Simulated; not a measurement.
**RuN: density, localisation and related maps**

Input file:

```
crystal:
  lattice:
    - [0.0, 2.1492632274, 2.1492632274]
    - [2.1492632274, 0.0, 2.1492632274]
    - [2.1492632274, 2.1492632274, 0.0]
  atoms:
    - { symbol: Ru, position: [0.0, 0.0, 0.0], spin: 0.9 }
    - { symbol: "N", position: [0.5, 0.5, 0.5], spin: 0.22 }
basis:
  ecutwfc: 500
kpoints:
  mp_grid: { grid: [16, 16, 16] }
hamiltonian:
  xc: r2scan
scf:
  occupations: { method: gaussian, width: 0.1 }
output:
  forces: true
  stress: true
  eigenvalues: true
  populations: true
  write_density: true
  write_potential: true
  elf: true
  volumetric_format: npy
magnetization:
  spin_polarized: true
relax:
  adjacent_minimum: "off"
  f_tol: 0.01
  max_steps: 60
  cell: { stress_tol: 0.1 }
```

Command:

```sh
dft run input.yaml --threads 1 --pin off --max-ram 2560MiB --backend cpu --events-out ev --progress --plain --runs-dir out
```

Below, planes, directions and counts refer to the conventional cell (a = 4.30 Å, b = 4.30 Å, c = 4.30 Å, α = 90.00°, β = 90.00°, γ = 90.00°).

The fields are those of the run's last geometry, not of the input's.

Space group Fm-3m; spin-polarised.

Level of theory: DFT r2SCAN, scalar-relativistic, plane waves, PAW.

The density is the valence pseudo-density of a PAW calculation; it isn't the true density close to the nuclei.

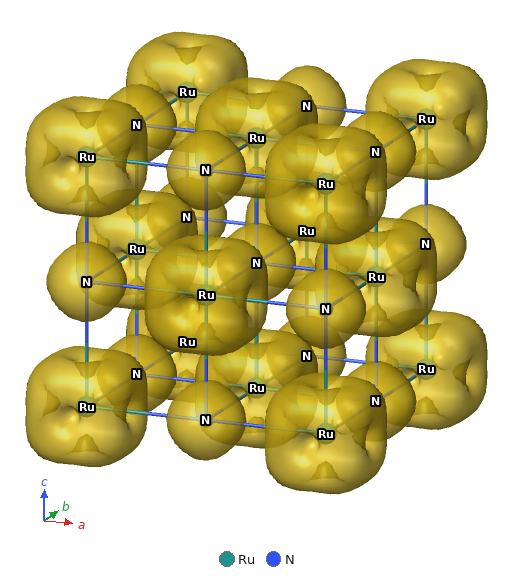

Figure 1. Isosurface of the spin density at +0.06 e/Å³ (yellow), seen slightly off an axis. Sticks mark near contacts.

### Describe the spin distribution.

The spin density sits on Ru: +0.9 μB (×4) in one cell of 8 atoms, with smaller moments on N (up to +0.20 μB): parallel moments, as they must be, since the calculation's own cell holds one magnetic site. The cell of the calculation (2 atoms) carries 1.3 μB of net spin moment.

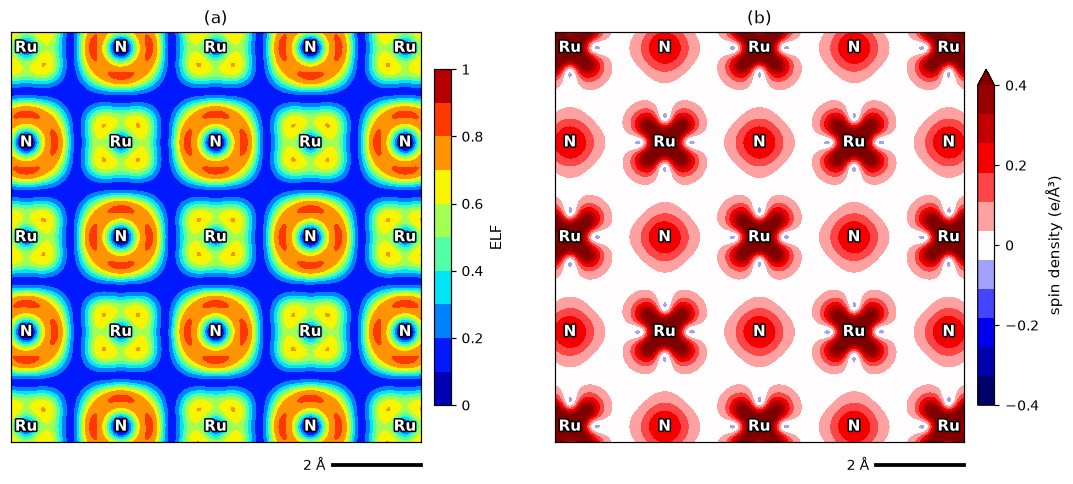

Figure 2. (a) electron localisation function; (b) spin density on the (100) plane of the conventional cell.

### Read the bonding off the picture.

The section cuts through Ru and N sites.
Ru–N (2.15 Å): the ELF peaks at about 0.80 in the valence shell of N, 0.6 Å from its nucleus, and is about 0.20 at the midpoint.
The features right at Ru lie inside the PAW spheres, where the map follows smoothed inner orbitals and isn't to be read closely.

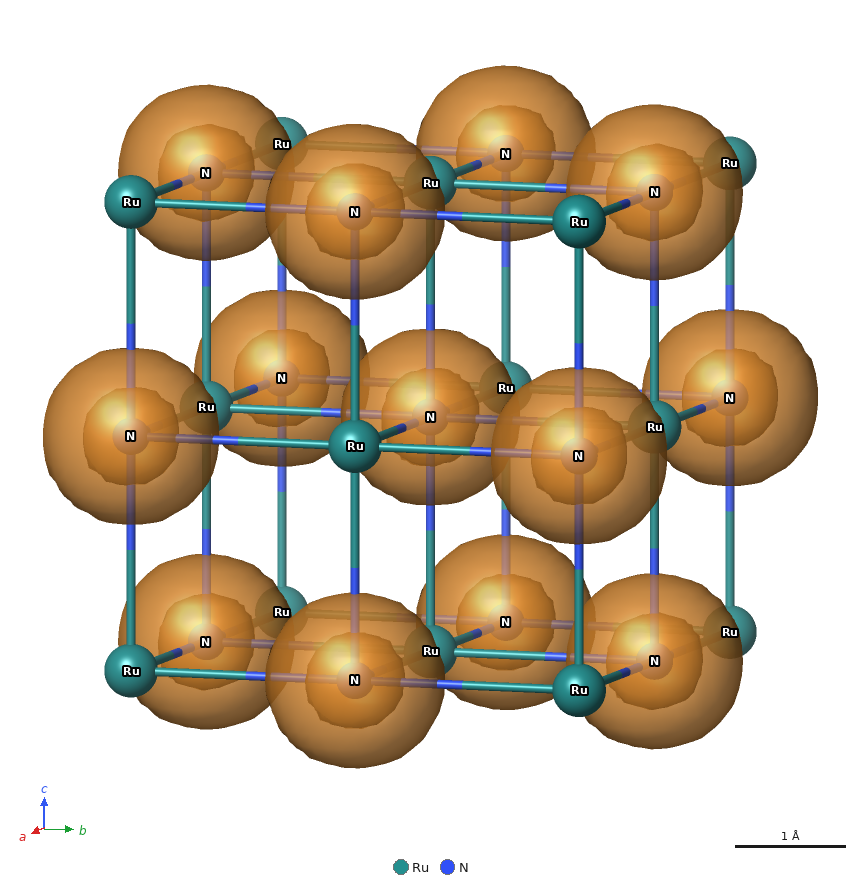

Figure 3. Isosurface of the ELF at 0.7 (orange), seen slightly off an axis. Core shells and regions of very low density are left out. Sticks mark near contacts.

### Describe the localisation domains.

The surface consists of four regions wrapped around N (the valence shell of each), counted in one cell of 8 atoms. Any copies at cell faces, edges or corners count once.

### Does the calculation make it a metal, or give it a gap?

It has no gap at the Fermi level in this calculation; for some compounds with open d or f shells that is a failure of the functional, or of the magnetic order tried, and not a property.

The r2SCAN cell relaxation behind this (2 atoms in its input) needed 26 s of wall time on one thread of virtual AMD Turin (Zen 5), with a peak memory of 0.52 GiB. The host was shared, and the program was a development build.
